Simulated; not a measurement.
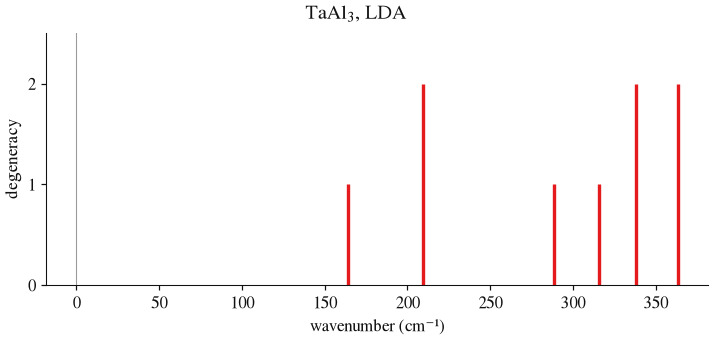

**Figure.** Zone-centre optical phonon frequencies (the three acoustic modes are left out) for TaAl₃, space group I4/mmm (No. 139).

No frequency is imaginary, so the structure is stable to these displacements (zone-boundary modes weren't tested here). The highest mode lies at 363.5 cm⁻¹. The optical modes lie at 164.1, 209.5 (×2), 288.7, 316.0, 338.3 (×2), 363.5 (×2) cm⁻¹.

Method: harmonic phonon frequencies at the zone centre with atoms at rest in the given cell, without the long-range term of polar modes, the three translations left out, imaginary frequencies are negative; plane waves with PAW datasets, Γ-centred k mesh. Level: LDA, no spin polarisation.

| setting | value |
| --- | --- |
| wave cutoff | 420 eV |
| k mesh | 16×16×16 |
| occupations | Fermi–Dirac |
| smearing width | 0.15 eV |
| pressure | 0 GPa |
| phonon method | linear response |

Starting cell:
```
Ta Al
1.0
    -1.89842    1.89842    4.22209
     1.89842   -1.89842    4.22209
     1.89842    1.89842   -4.22209
Ta Al
1 3
Direct
  0.50000 0.50000 0.00000
  0.00000 0.00000 0.00000
  0.75000 0.25000 0.50000
  0.25000 0.75000 0.50000
```

Keep in mind: metal sensitive to the k mesh.

Input file:
```
crystal:
  lattice:
    - [-1.8984199945, 1.8984199945, 4.2220893253]
    - [1.8984199945, -1.8984199945, 4.2220893253]
    - [1.8984199945, 1.8984199945, -4.2220893253]
  atoms:
    - { symbol: Ta, position: [0.5, 0.5, 0.0] }
    - { symbol: Al, position: [0.0, 0.0, 0.0] }
    - { symbol: Al, position: [0.75, 0.25, 0.5] }
    - { symbol: Al, position: [0.25, 0.75, 0.5] }
basis:
  ecutwfc: 420
kpoints:
  mp_grid: { grid: [16, 16, 16] }
hamiltonian:
  xc: lda
scf:
  occupations: { method: fermi_dirac, width: 0.15 }
output:
  eigenvalues: true
phonons:
  method: dfpt
  eigenvectors: true
```

Launched with:
```bash
dft run input.yaml --threads 1 --pin off --max-ram 3072MiB --backend cpu --events-out ev --progress --plain --runs-dir out
```

Time and hardware: a run of the LDA phonon calculation behind this took 7.8 min of wall time on one thread of Arm Neoverse V1, with a peak memory of 2 GiB. The host was shared, and the program was a development build.
